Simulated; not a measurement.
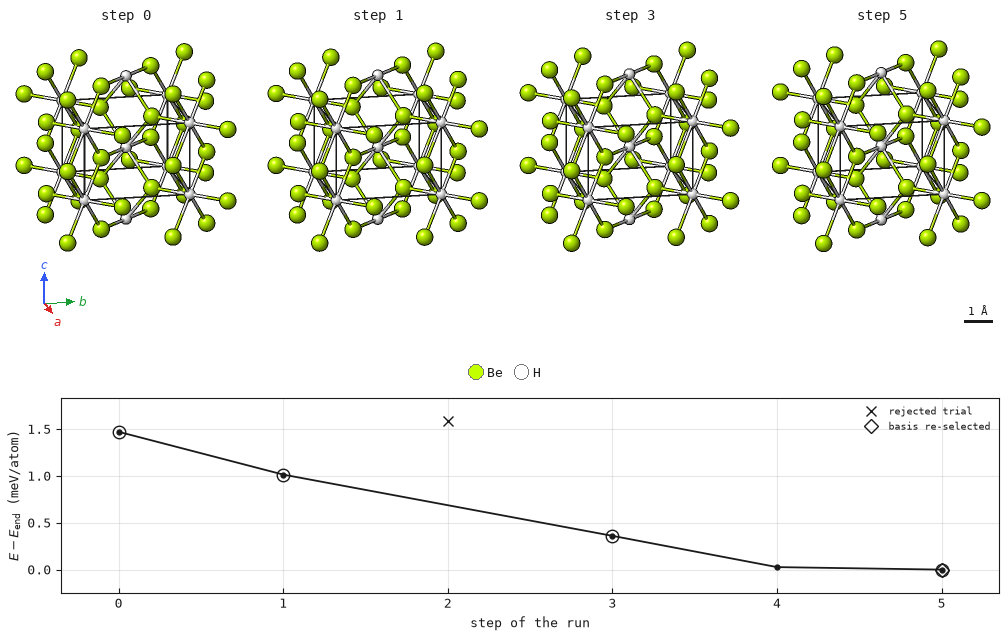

Frames of a relaxation of crystalline Be2H (set up in P4_2/mnm), marked on the history of the run. Style: ball-and-stick. Shown: the cell of the calculation, slightly off an axis.

Case: 2 H put on empty site 1 of 1 host cells, relaxed.

Theory: DFT PBE, scalar-relativistic, plane waves, PAW.

Input file:
```yaml
crystal:
  lattice:
    - [3.8822428277, 0.0, 0.0]
    - [0.0, 3.8822428277, 0.0]
    - [0.0, 0.0, 2.6753575817]
  atoms:
    - { symbol: Be, position: [0.2974654736, 0.2974654736, 0.0] }
    - { symbol: Be, position: [0.7025345264, 0.7025345264, 1.0] }
    - { symbol: Be, position: [0.2025345264, 0.7974654736, 0.5] }
    - { symbol: Be, position: [0.7974654736, 0.2025345264, 0.5] }
    - { symbol: H, position: [0.0, 0.0, 0.0] }
    - { symbol: H, position: [0.5, 0.5, 0.5] }
basis:
  ecutwfc: 420
kpoints:
  mp_grid: { grid: [8, 8, 12] }
hamiltonian:
  xc: pbe
scf:
  occupations: { method: gaussian, width: 0.1 }
output:
  forces: true
  stress: true
  eigenvalues: true
relax:
  adjacent_minimum: "off"
  f_tol: 0.025
  max_steps: 70
  cell: { stress_tol: 0.12 }
```

Launched with:
```bash
dft run input.yaml --threads 2 --pin off --max-ram 5120MiB --backend cpu --events-out ev --progress --plain --runs-dir out
```

What happens along the run?

The largest moves relative to the cell, 0.005 Å, are those of Be1, Be2, Be3 and Be4. Be1 goes along [1 1 0]. H stays in place. Cell: a = b 3.882 → 3.835 Å (−1.2 %), c 2.675 → 2.750 Å (+2.8 %). Volume +0.3 %. Near-neighbour distances that change, for instance: Be1–H6 1.740 → 1.757 Å, Be1–H5 1.633 → 1.619 Å. The space group stays P4_2/mnm (No. 136). Over 3 accepted moves (5 points after the start) the energy falls by 1.5 meV per atom. The largest force component goes from 0.022 to 0.0026 eV/Å. The pressure goes from −0.25 to 0.02 GPa. The line search rejected the trial step at point 2 of the run, counted from 0. At 1 point the geometry stayed and the basis and grid were re-selected for the new cell (energy shift of less than 0.05 meV per atom at most each time). Energy changes below include the shifts from bases selected anew. From step 0 to 1: energy −0.5 meV per atom. From step 1 to 3: energy −0.7 meV per atom. From step 3 to 5: volume +0.3 %, energy −0.4 meV per atom.

```json
{"step": "0", "E − E(0), meV/atom": "0.00", "largest force component, eV/Å": "0.0221", "pressure, GPa": "-0.25", "volume, Å³/atom": "6.720", "note": ""}
{"step": "1", "E − E(0), meV/atom": "-0.46", "largest force component, eV/Å": "0.0091", "pressure, GPa": "-0.03", "volume, Å³/atom": "6.715", "note": ""}
{"step": "2", "E − E(0), meV/atom": "0.11", "largest force component, eV/Å": "0.0126", "pressure, GPa": "-0.59", "volume, Å³/atom": "6.809", "note": "rejected"}
{"step": "3", "E − E(0), meV/atom": "-1.11", "largest force component, eV/Å": "0.0065", "pressure, GPa": "0.10", "volume, Å³/atom": "6.722", "note": ""}
{"step": "4", "E − E(0), meV/atom": "-1.44", "largest force component, eV/Å": "0.0027", "pressure, GPa": "0.02", "volume, Å³/atom": "6.742", "note": ""}
{"step": "5", "E − E(0), meV/atom": "-1.47", "largest force component, eV/Å": "0.0026", "pressure, GPa": "0.02", "volume, Å³/atom": "6.742", "note": "same geometry, new basis"}
```

Run time: the PBE cell relaxation behind this (6 atoms in its input) took 7.3 s on 2 threads of Arm Neoverse V2, with a peak memory of 0.33 GiB. The machine was shared, and the program was a development build.
